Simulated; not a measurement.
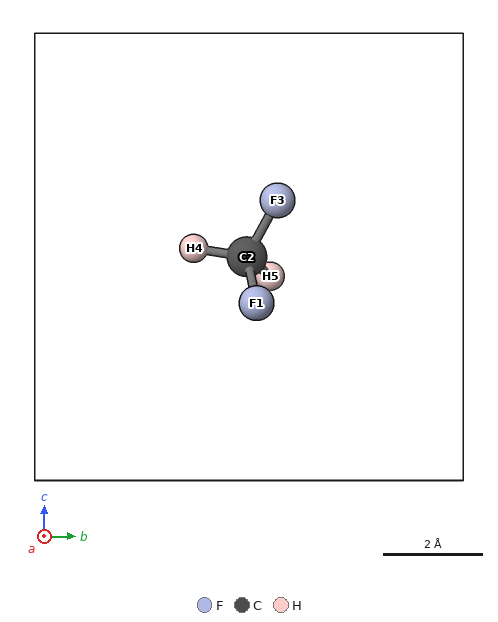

Figure 1. The structure (ball-and-stick view of the cell of the calculation, with the vacuum cut short, along the a axis; atoms are numbered from 1 in the order of the input). Near neighbours in the crystal (not all of them lie inside the picture): F has 1 C at 1.36 to 1.40 Å; C has 2 F at 1.36 to 1.40 Å and 2 H at 1.10 Å; H has 1 C at 1.10 Å.

## CH$_{2}$F$_{2}$: single-point calculation

System: CH$_{2}$F$_{2}$ (molecule in a box, 5 atoms in the cell).
Method: DFT PBE+D3(BJ), scalar-relativistic, plane waves, PAW, no spin polarisation.

The structure derives from an entry of the Crystallography Open Database. It belongs to a series of runs on one base structure; here: the molecular layer at its places in the relaxed adsorbed structure. Figures and captions count atoms from 1; the log counts them from 0 in places.

Input:
```yaml
crystal:
  lattice:
    - [8.289455288, 0.0, 0.0]
    - [0.0, 8.289455288, 0.0]
    - [0.0, 0.0, 25.7518300465]
  atoms:
    - { symbol: F, position: [0.7577702565, 0.2546600216, 0.6215872295] }
    - { symbol: C, position: [0.6352863544, 0.2309939004, 0.6581658529] }
    - { symbol: F, position: [0.6818011216, 0.3061503227, 0.7026438331] }
    - { symbol: H, position: [0.6251034864, 0.1005362764, 0.6648147594] }
    - { symbol: H, position: [0.5256117507, 0.2880895586, 0.6428124466] }
basis:
  ecutwfc: 420
kpoints:
  mp_grid: { grid: [2, 2, 1] }
hamiltonian:
  xc: pbe
  dispersion: d3bj
scf:
  occupations: { method: gaussian, width: 0.05 }
output:
  forces: true
  eigenvalues: true
  write_density: true
  volumetric_format: npy
efield:
  axis: 3
  dipole_correction: true
  ramp_width: 0.04
```

Launch command:
```bash
dft run input.yaml --threads 4 --pin off --max-ram 12288MiB --backend cpu --events-out ev --progress --plain --runs-dir out
```

What the program printed:
```
Engine: dft, aarch64-unknown-linux-gnu
Pseudopotentials: kind: paw
Pseudopotential: F, paw, valence charge 7, recommended cutoff 420 eV (normal), F.paw
Pseudopotential: C, paw, valence charge 4, recommended cutoff 420 eV (normal), C.paw
Pseudopotential: H, paw, valence charge 1, recommended cutoff 420 eV (normal), H.paw
Functional definition: PBE
  parameter kappa = 0.804
  parameter beta = 0.06672455060314922
  exchange = pbe_x(kappa = kappa, mu = beta*pi^2/3)
  correlation = pbe_c(beta = beta)
Crystal: 5 atoms, lattice volume = 1769.539 Å³
Basis set: ecut = 420 eV, 34591 PW (Γ), exchange–correlation on 120×120×360 points (8 copies of the dense FFT grid, shifted against one another)
Bands: 15, of which v1, the nominal top of the filled ones, is band 10 counted from 1 (9 counted from 0)
Symmetry: 1 space group operations
Space group: P1 (ITA 1), of the structure as read, at distance tolerance 1.2e-4 Å
k-points: 4
Non-local potential: F, projectors of the file, l = 0: 2, l = 1: 2, l = 2: 1
Non-local potential: C, projectors of the file, l = 0: 2, l = 1: 2, l = 2: 1
Non-local potential: H, projectors of the file, l = 0: 2, l = 1: 1
PAW form: soft (Blöchl's): semilocal exchange-correlation on the pseudo side does not see the compensation charge
PAW one-centre angular grid: F, 110 points (default); XC on 64 Gauss nodes
PAW one-centre angular grid: C, 110 points (default); XC on 64 Gauss nodes
PAW one-centre angular grid: H, 110 points (default); XC on 64 Gauss nodes
Initial density: superposition of atomic densities (neutral atoms: chi_scale 0, normalization atom), corrected by the library's trained network
Initial wavefunctions: pseudopotential atomic-orbital guess
Functional: x = pbe(κ = 0.804, μ = 0.2195149727645171), c = pbe(β = 0.06672455060314922)
SCF iter   1: F=—  HF=-1898.781178 eV  |F-HF|=—  |Δ(HF+E_count)|=         —  Δρ=1.35e-3  dr2=4.36e-2  ethr=1.77e-3  p=-0.011 e·Å  D=-1.14e-3 V/Å  ΔV_dip=0.03 eV  dr2_dipole=1.54e-5  V_vac-E_F(+/−)=4.86/4.83 eV  ⟨swp⟩=8.8  Hψ=488  notcnv=0
efield: sawtooth ramp at fractional position 0.1421 (placed from the atoms, in the widest stretch of the axis that holds none; the zero of the levels goes with the place), width 0.0400; the density the first Hamiltonian is built on has a dipole p = -0.011 e·Å; the dipole correction subtracts the counter field D = -1.14e-3 V/Å, which shifts the + side's vacuum level by +0.03 eV against the − side's; the planar-averaged density in the ramp window peaks in size at 5.4e-7 e/Å³
preconditioner: auto → Resta (q_TF=auto, 1.292 Å⁻¹)  ε∞=1.1  [insulator: Δε(μ)=7.556 eV  Ē_g=12.177 eV  σ=0.050 eV  W_gap=1.00  n_scr=66 (ndim 8)  ℏωp=3.5 eV  f_vac=0.926  D(μ)=0.00/eV (n_scr^D=0)  ε∞_Penn≈1.1  vacuum switching on, ρ_ref=1.1e-2 e/Å³]
SCF iter   2: F=—  HF=-1898.771662 eV  |F-HF|=—  |Δ(HF+E_count)|=   9.52e-3  Δρ=9.69e-4  dr2=8.89e-3  ethr=2.18e-4  p=-0.020 e·Å  D=-2.01e-3 V/Å  ΔV_dip=0.05 eV  dr2_dipole=2.11e-6  V_vac-E_F(+/−)=4.69/4.64 eV  ⟨swp⟩=4.0  Hψ=180  notcnv=0  defer=4
SCF iter   3: F=—  HF=-1898.770786 eV  |F-HF|=—  |Δ(HF+E_count)|=   8.76e-4  Δρ=2.17e-4  dr2=1.12e-3  ethr=4.44e-5  p=-0.022 e·Å  D=-2.25e-3 V/Å  ΔV_dip=0.06 eV  dr2_dipole=5.32e-7  V_vac-E_F(+/−)=4.68/4.62 eV  ⟨swp⟩=2.0  Hψ=100  notcnv=0  defer=4
SCF iter   4: F=—  HF=-1898.771997 eV  |F-HF|=—  |Δ(HF+E_count)|=   1.21e-3  Δρ=7.67e-5  dr2=1.34e-4  ethr=5.59e-6  p=-0.024 e·Å  D=-2.46e-3 V/Å  ΔV_dip=0.06 eV  dr2_dipole=1.61e-7  V_vac-E_F(+/−)=4.63/4.57 eV  ⟨swp⟩=3.2  Hψ=105  notcnv=0  defer=4
SCF iter   5: F=—  HF=-1898.772309 eV  |F-HF|=—  |Δ(HF+E_count)|=   3.13e-4  Δρ=2.19e-5  dr2=5.64e-6  ethr=6.69e-7  p=-0.025 e·Å  D=-2.58e-3 V/Å  ΔV_dip=0.07 eV  dr2_dipole=2.03e-9  V_vac-E_F(+/−)=4.60/4.53 eV  ⟨swp⟩=2.5  Hψ=113  notcnv=0  defer=4
SCF iter   6: F=—  HF=-1898.772309 eV  |F-HF|=—  |Δ(HF+E_count)|=   7.78e-8  Δρ=1.13e-5  dr2=1.46e-6  ethr=2.82e-8  p=-0.025 e·Å  D=-2.57e-3 V/Å  ΔV_dip=0.07 eV  dr2_dipole=4.10e-9  V_vac-E_F(+/−)=4.59/4.53 eV  ⟨swp⟩=2.2  Hψ=105  notcnv=0  defer=4
iter 7 met the thresholds in force, and the SCF goes on: an eigenvalue changes by 1.75 meV, over its tolerance of 1.19 meV (output.eigenvalues, Limitations)
SCF iter   7: F=-1898.772311 eV  HF=-1898.772311 eV  |F-HF|=1.54e-7  |Δ(HF+E_count)|=   1.94e-6  Δρ=2.73e-6  dr2=6.75e-8  ethr=5.00e-10  p=-0.025 e·Å  D=-2.58e-3 V/Å  ΔV_dip=0.07 eV  dr2_dipole=2.57e-13  V_vac-E_F(+/−)=4.59/4.52 eV  ⟨swp⟩=14.5  Hψ=468  notcnv=0
SCF iter   8: F=-1898.772311 eV  HF=-1898.772311 eV  |F-HF|=2.04e-9  |Δ(HF+E_count)|=   1.71e-7  Δρ=8.40e-7  dr2=5.46e-9  ethr=3.37e-10  p=-0.025 e·Å  D=-2.58e-3 V/Å  ΔV_dip=0.07 eV  dr2_dipole=3.05e-13  V_vac-E_F(+/−)=4.59/4.52 eV  ⟨swp⟩=8.0  Hψ=355  notcnv=0
SCF 1 converged in 8 iterations: F = -1898.772311 eV  dr2 = 5.46e-9
  greatest PAW one-centre occupation: 0.932 electrons in one spin orbital (limit 2), on the F atom at site 2 (counted from 0), in its partial waves of l = 0
SCF converged after 8 iterations
an eigenvalue changed by more than its tolerance at an iteration that met the thresholds in force, so the SCF went on 1 time: the last check found none over its tolerance
Free energy (F): -1898.772311 eV
Harris-Foulkes:  -1898.772311 eV  (|F-HF|=2.04e-9)
Internal energy: -1898.772311 eV  (E = F + TS)
E sigma→0 (E₀):  -1898.772311 eV
Fermi energy:    -4.357438 eV
Dipole field:    D = -0.002585 V/Å  (p = -0.025277 e·Å, saw-weighted, corrected)
Work function:   Φ+ = 4.5895 eV   Φ− = 4.5229 eV
Levels:          The Fermi level and band energies are counted from a zero that moves with the ramp; work functions are not
--- Per-component energies (eV) ---
  E_band       = -310.469038
  E_kinetic    = 527.296119
  E_local      = -5126.596074  (includes V_loc(G=0)·N_el)
  E_nonlocal   = 176.629964
  E_hartree    = 2267.931211
  E_xc         = -223.265150
  E_vxc        = -284.106787  (∫ρ·V_xc dr)
  E_paw        = -500.882225  (= ΣΔE_a)
  E_vpaw       = -139.552971  (= ΣTr[D̂ρ^β])
  E_aug_tail   = 0.001331  (compensation charges beyond the density's cutoff)
  E_efield     = 0.000033  (sawtooth field / dipole correction)
  E_vefield    = -0.002092  (∫n·V_field dr)
  E_ewald      = 980.152205
  E_disp       = -0.039725  (pairwise vdW)
  E_smearing   = -0.000000  (= −TS)
  E_closure    = -0.000000  (closes the sum)
  Σ components = -1898.772311   (vs F -1898.772311, Δ=0.00e0)
--- Forces (eV/Å), atoms counted from 1 ---
  atom   1  F     -0.47080544    -0.13361360     0.33546285
  atom   2  C      0.67881358     0.13831361    -0.68688607
  atom   3  F     -0.09976457     0.01445878     0.19729611
  atom   4  H     -0.05329764    -0.00998848     0.07798561
  atom   5  H     -0.05498592    -0.00919769     0.07611570
  max |Σ_I F_I| component: 4.00e-5 eV/Å
--- Band table (eV) ---
  k-point 0: bands = ["-31.2873", "-29.7478", "-17.4540", "-13.3002", "-13.2491", "-13.0985", "-9.8249", "-9.8173", "-9.3404", "-8.1155", "-0.6001", "-0.0022", "0.2461", "0.5971", "0.7738"]
  k-point 1: bands = ["-31.2873", "-29.7478", "-17.4540", "-13.3002", "-13.2492", "-13.0985", "-9.8247", "-9.8173", "-9.3404", "-8.1153", "-0.1972", "0.0194", "0.2508", "0.7756", "0.7929"]
  k-point 2: bands = ["-31.2873", "-29.7478", "-17.4540", "-13.3002", "-13.2491", "-13.0984", "-9.8245", "-9.8173", "-9.3403", "-8.1152", "-0.2973", "-0.0189", "0.2720", "0.7825", "0.7879"]
  k-point 3: bands = ["-31.2873", "-29.7478", "-17.4540", "-13.3002", "-13.2492", "-13.0985", "-9.8244", "-9.8173", "-9.3403", "-8.1150", "0.0545", "0.2344", "0.2879", "0.5055", "0.9364"]
```

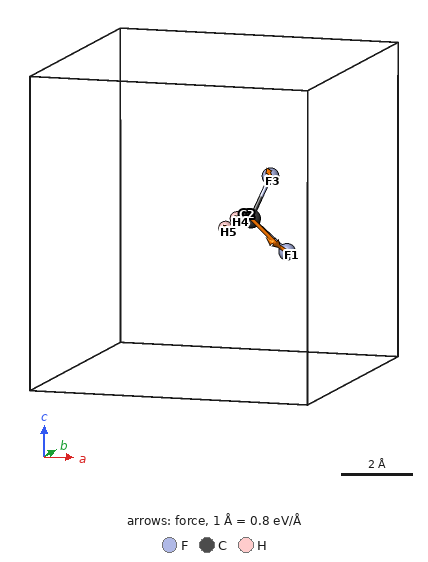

Figure 2. Forces on the atoms as orange arrows (ball-and-stick view of the cell of the calculation, with the vacuum cut short, seen slightly off an axis; atoms are numbered from 1 in the order of the input). The largest act on C2 (0.98 eV/Å); F1 (0.59 eV/Å). The geometry is not a stationary point of this energy.

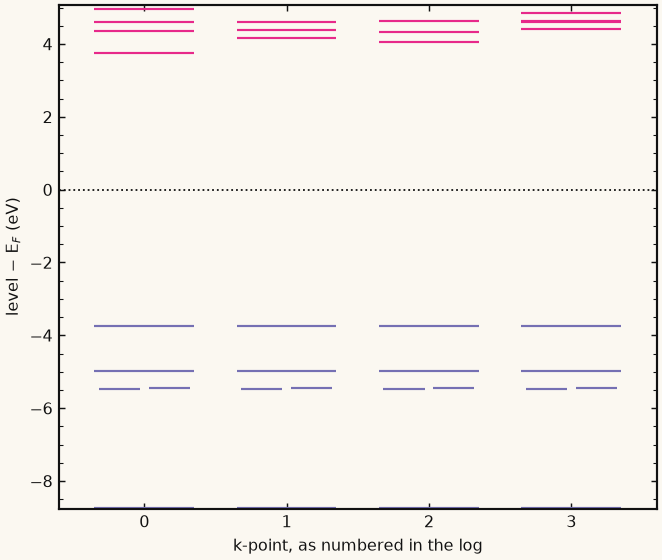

Figure 3. Kohn–Sham levels near the Fermi level (dotted) at the few k-points that the log prints; levels within 0.02 eV of each other stand side by side. Among these points the highest filled and lowest empty levels are 7.51 eV apart, which is the gap on the mesh.

Summary:

```csv
quantity,value
outcome,converged
electrons treated,20
free energy,−1898.7723 eV
Fermi energy,−4.357 eV
gap on the k-point mesh,7.51 eV
largest force (length of the vector),0.976 eV/Å
hardware,"4 threads of Arm Neoverse V2, 24 GiB of memory available, shared host"
wall time,3.7 s (CPU time 14 s)
peak memory,1.4 GiB
```
